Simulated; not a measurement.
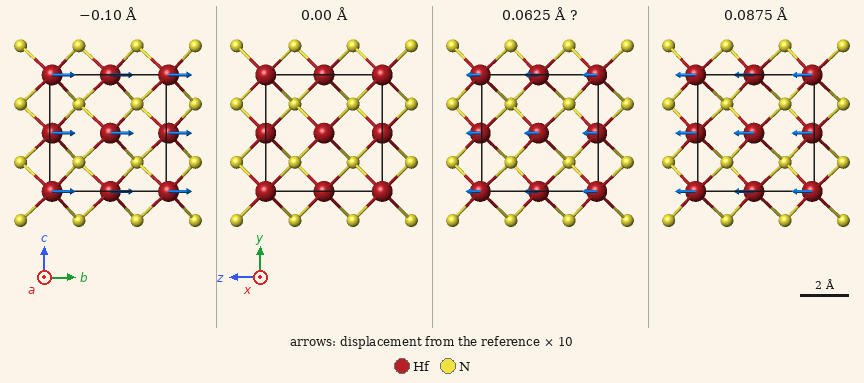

Energy scan for a crystal of HfN (F-43m), in which the whole Hf sublattice is shifted rigidly, along Cartesian [0 0 1], all else fixed. The picture is a ball-and-stick view of the conventional cell (4 times the calculation's cell), seen along the a axis. Blue arrows: displacements from the reference. Lengths and directions refer to the drawn axes.

Computed with DFT PBE, scalar-relativistic, plane waves, PAW. Settings: plane-wave cutoff 420 eV; k-point mesh 16 × 16 × 16; occupations gaussian; smearing width 0.15 eV; no spin polarisation. Energies (free energies at the smearing named) are counted from the cell as listed in its source, which wasn't relaxed.

```
displacement (Å)  energy change (meV/cell)
         −0.1000                      58.2
         −0.0500                      14.6
          0.0000                       0.0
          0.0125                       0.9
          0.0250                       3.7
          0.0375                       8.3
          0.0625                         ?
          0.0750                      32.7
          0.0875                      44.5
```

Q: One row is withheld. What is its energy?

A: A straight line between the two neighbours gives 24.6 meV/cell. A cubic through the four nearest rows (0.0250, 0.0375, 0.0750, 0.0875) gives, with Lagrange weights, (−0.2000)(3.7) + (0.5000)(8.3) + (1.0000)(32.7) + (−0.3000)(44.5) = 22.8 meV/cell. The calculation gives 22.8 meV/cell, so the cubic is right to the digits shown and the straight line 1.8 meV/cell too high, as the curve bends upwards here.

The whole profile:

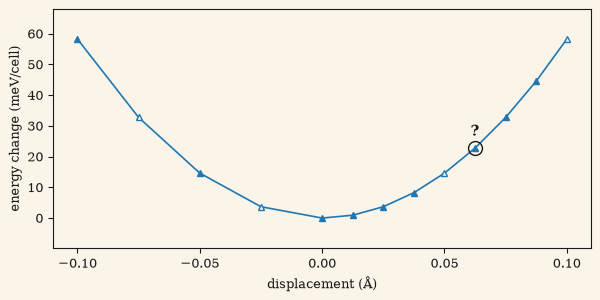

Cost: 9 of the runs behind this (PBE single point; inputs of 2 atoms) needed 16 to 74 s of wall time each (median 45 s), on one thread of Intel Xeon at 2.7 GHz. Launch command: `dft run input.yaml --threads 1 --pin off --max-ram 2560MiB --backend cpu --events-out ev --progress --plain --runs-dir out`. The hosts were shared, and the program was a development build.
